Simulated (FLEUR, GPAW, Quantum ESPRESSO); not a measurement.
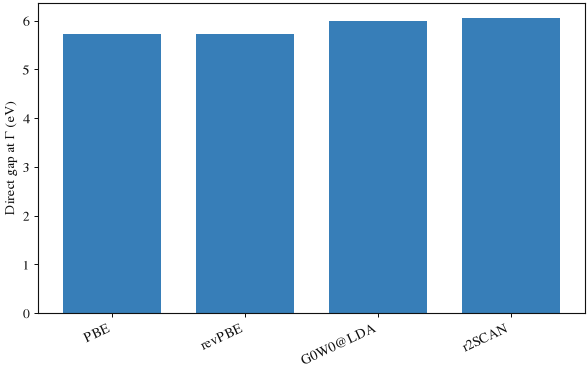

Direct gap at Γ, by several methods on one cell of rocksalt SnTe, space group Fm-3m, 2 atoms in the primitive cell; cubic a = 6.217 Å. All runs are without spin-orbit coupling and carry no moments. The smallest gap is indirect or lies off these points.

**How do the methods rank at Γ?**

From low to high: PBE 5.72, revPBE 5.73, G0W0@LDA 5.99, r2SCAN 6.05 eV. Too close to rank are PBE against revPBE (different programs, potentials and cutoffs) and G0W0@LDA against r2SCAN (different programs, potentials, meshes and cutoffs).

| method | program | Γ (eV) |
| --- | --- | --- |
| PBE | Quantum ESPRESSO | 5.72 |
| revPBE | FLEUR | 5.73 |
| G0W0@LDA | GPAW | 5.99 |
| r2SCAN | Quantum ESPRESSO | 6.05 |

Settings. PBE: PBE with D3(BJ) dispersion, PseudoDojo 0.4.1 SR PBE standard, 7×7×7 k mesh, 1088 eV cutoff, Fermi-Dirac smearing of 0.05 eV (Quantum ESPRESSO 7.5). revPBE: all-electron, 7×7×7 k mesh, Fermi-Dirac smearing of 0.05 eV (FLEUR). G0W0@LDA: LDA, the program's PAW data sets (release 1.2.1) made for this functional, 4×4×4 k mesh, 500 eV cutoff, Fermi-Dirac smearing of 0.001 eV (GPAW 26.7.0), G0W0 with response cutoff 150 eV, frequency model plasmon pole and response bands 250, extrapolated in the response cutoff. r2SCAN: SG15 PBE 1.2, 5×5×5 k mesh, 952 eV cutoff, Fermi-Dirac smearing of 0.05 eV (Quantum ESPRESSO).

These are four of the 12 methods that were run on this cell. Runs that lie over 0.07 eV from the median of the programs for their method weren't drawn. The runs come from different programs and meshes, which adds differences of its own. Spin-orbit coupling is left out, which matters for Te and Sn. LDA, GGA and most meta-GGA functionals understate gaps. G0W0@LDA: the k mesh is coarse, so the values aren't converged. G0W0@LDA: the quasiparticle gap is taken among the few k points that were corrected. G0W0@LDA: the long-wavelength limit can be off by a per cent or two. r2SCAN: the potentials were made for another functional. Over all k points computed the smallest gap is 0.64 eV in PBE, 0.62 eV in revPBE, 0.26 eV in G0W0@LDA and 0.96 eV in r2SCAN, and a mesh with an odd division can miss a smaller one.

Wall times with 2 atoms in the input: PBE+D3(BJ) single point in Quantum ESPRESSO, 32 s on one thread; r2SCAN single point in Quantum ESPRESSO, 82 s on 4 MPI ranks. They ran on various Arm Neoverse and Intel Xeon processors. The times give a sense of scale, and aren't a controlled comparison. The hosts were shared with other jobs.
